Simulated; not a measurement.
The structure in question:

```cif
data_structure
_symmetry_space_group_name_H-M 'R 3 m :H'
_symmetry_Int_Tables_number 160
_cell_length_a 5.6016
_cell_length_b 5.6016
_cell_length_c 6.8901
_cell_angle_alpha 90.000
_cell_angle_beta 90.000
_cell_angle_gamma 120.000
_cell_volume 187.23
loop_
_atom_site_label
_atom_site_type_symbol
_atom_site_symmetry_multiplicity
_atom_site_Wyckoff_symbol
_atom_site_fract_x
_atom_site_fract_y
_atom_site_fract_z
_atom_site_occupancy
Ba1 Ba 3 a 0.00000 0.00000 0.00000 1
Ti1 Ti 3 a 0.33333 0.66667 0.15597 1
O1 O 9 b 0.49710 0.99420 0.01420 1
```

> Work out the structure from the coordinates.

The stoichiometry is BaTiO₃. It is rhombohedral (trigonal R), space group R3m (No. 160). In the cell are 3 Ba, 3 Ti, 9 O, which makes 3 formula units. Each Ba has twelve O in a cuboctahedral arrangement at 2.75 to 2.87 Å. Ti bonds to six O in a distorted octahedral arrangement at 1.87 to 2.11 Å. Each O has four Ba and two Ti in a distorted octahedral arrangement (2.75 to 2.87 Å to Ba, 1.87 to 2.11 Å to Ti). The bonds build a three-dimensional framework.

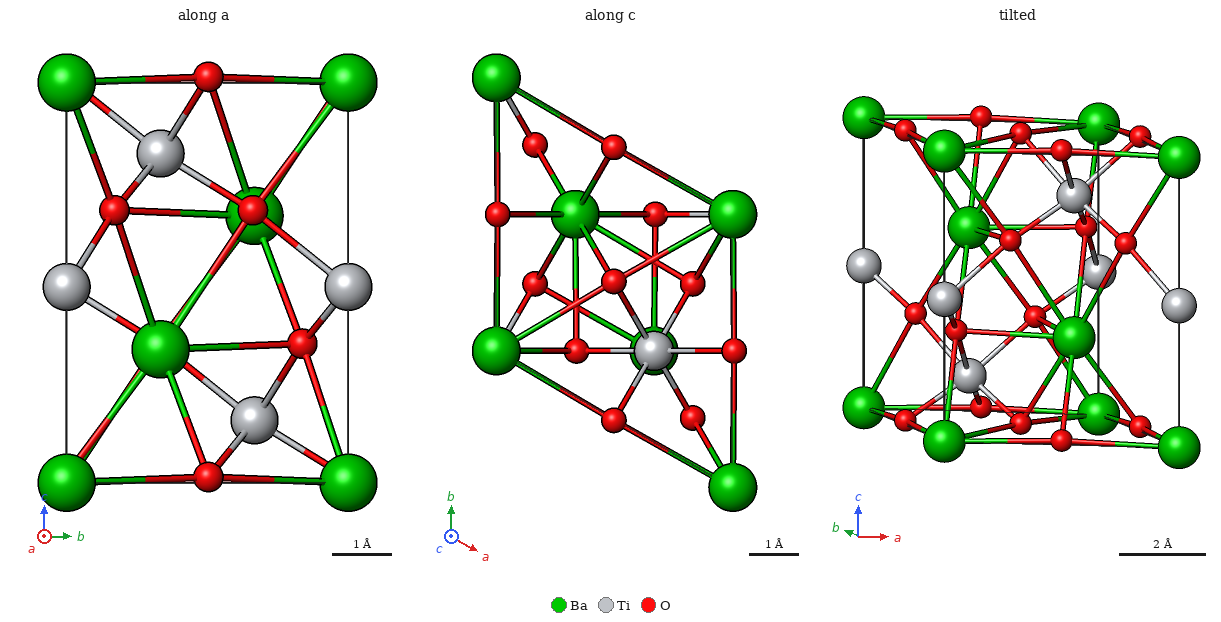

The crystal in a ball-and-stick representation, seen along the a axis, along the c axis and slightly off an axis. The frame is the conventional unit cell; atoms at its boundary are shown with their periodic copies.

What is drawn is a structure as deposited in the Crystallography Open Database, scaled to 97.2 % of the listed volume; it hasn't been relaxed. The program was used for an electronic-structure calculation on it.

At this level of theory the cell isn't at rest (compressed, at 12 GPa), so its distances can differ from those at equilibrium, the more so the softer the solid.

The run behind this (10 atoms in its input) took 40 s of wall time on 2 threads of AMD EPYC 9R45 (Zen 5). The command was `dft run input.yaml --threads 2 --pin off --max-ram 5120MiB --backend cpu --events-out ev --progress --plain --runs-dir out`. The host was shared, so the time is rough. The program was a development build.
